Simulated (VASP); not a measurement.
EuZn₂P₂ (space group P-3m1, No. 164). Coordinates: the end point of a relaxation with VASP Kohn-Sham DFT of a periodic cell, RPBE with D3, VASP PAW PBE potentials, recommended (VASP).

```yaml
crystal:
  lattice:
    - [4.06698, 0.00000, 0.00000]
    - [-2.03349, 3.52211, 0.00000]
    - [0.00000, 0.00000, 6.86406]
  atoms:
    - { symbol: Eu, position: [0.00000, 0.00000, 0.00000] }
    - { symbol: Zn, position: [0.33333, 0.66667, 0.63432] }
    - { symbol: Zn, position: [0.66667, 0.33333, 0.36568] }
    - { symbol: P, position: [0.33333, 0.66667, 0.26564] }
    - { symbol: P, position: [0.66667, 0.33333, 0.73436] }
```

Bonds are taken as P–Zn below 2.8 Å; Eu is left out of the net, as the electropositive filling of the structure; no other contact counts. The graph is simplified in the usual way: terminal and isolated atoms are pruned, two-connected atoms become edges.

Derive the underlying net.

The result is a uninodal 4-connected, two-periodic (layers) net: Zn and P are 4-connected nodes. The layers lie parallel to (001).

```json
{"node": "Zn and P", "links": "4", "point symbol": "4³·6³", "coordination sequence": "4 9 15 21 27 33"}
```

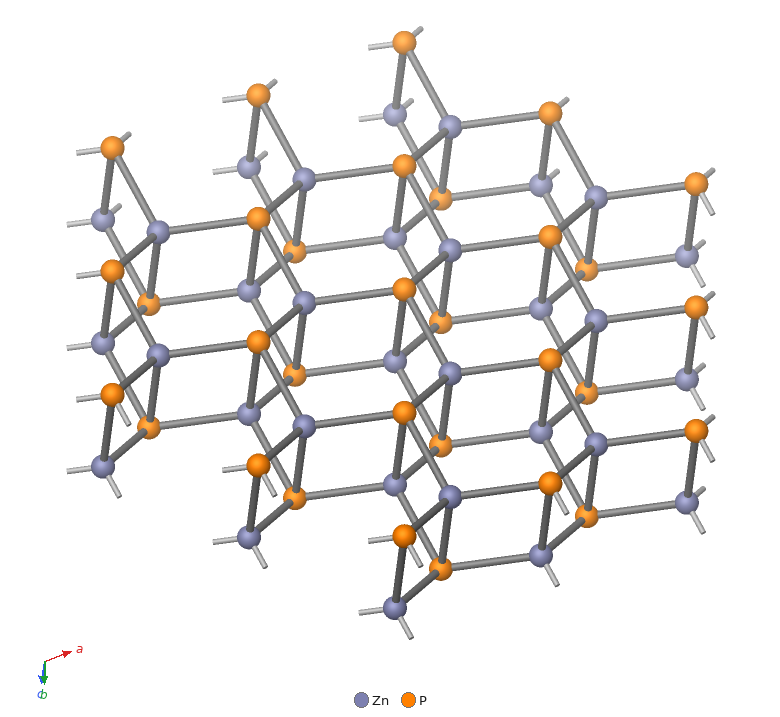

Nodes are coloured by element. One layer is drawn. Edges to nodes outside the piece are drawn as stubs.

The RPBE+D3 cell relaxation behind this (5 atoms in its input) needed 16 min (wall time) on one MPI rank of Intel Xeon Platinum 8488C (Sapphire Rapids). Command: `mpirun -np 1 vasp_std > vasp.out`. The host was shared, so the time is rough.
